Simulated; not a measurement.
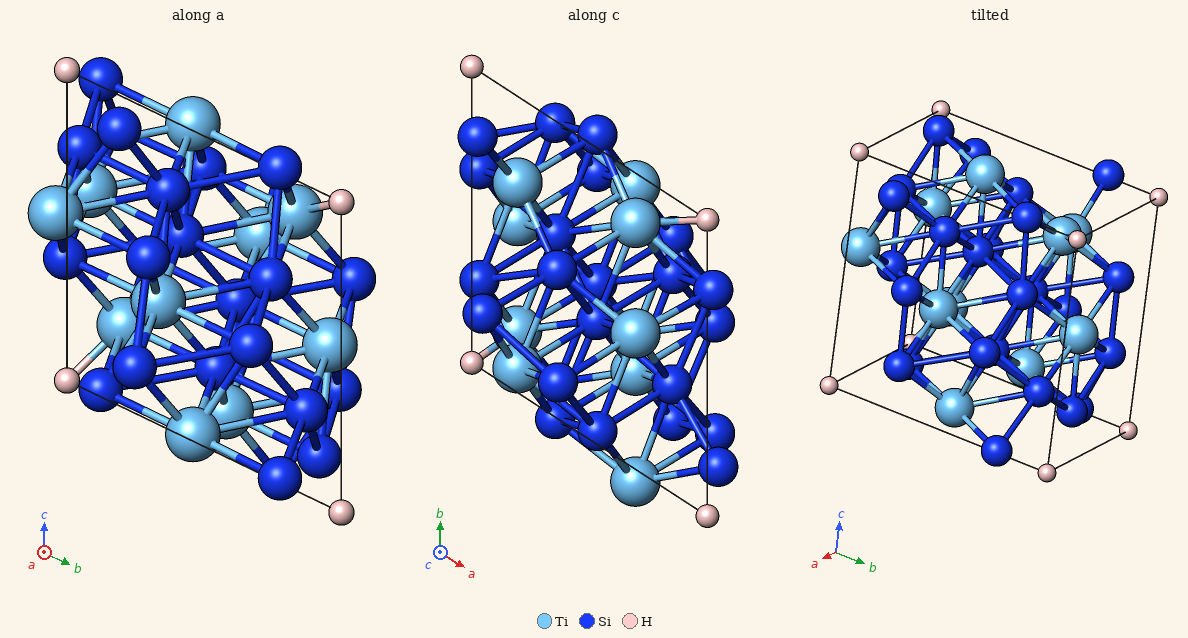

The structure above is drawn in ball-and-stick style and viewed along the a axis, along the c axis and slightly off an axis. The simulation cell is outlined; an atom on or near a face, edge or corner is repeated at each equivalent position.

- Chemical formula Ti$_{8}$Si$_{16}$H.
- Its symmetry is the lowest possible, P1.
- Counting shared atoms by their share gives 8 Ti, 16 Si, 1 H, or 25 atoms.

The model was built from a structure as deposited in the Crystallography Open Database, repeated into a supercell with a point defect put in. Later steps of the study changed the cell or its atoms. The atoms were relaxed in a fixed cell with DFT PBE, scalar-relativistic, plane waves, PAW.

Time and hardware: the PBE relaxation behind this (25 atoms in its input) needed 3.6 min (wall time) on 4 threads of Intel Xeon Platinum 8259CL (Skylake/Cascade Lake), with a peak memory of 1.7 GiB. The host was shared, and the program was a development build.
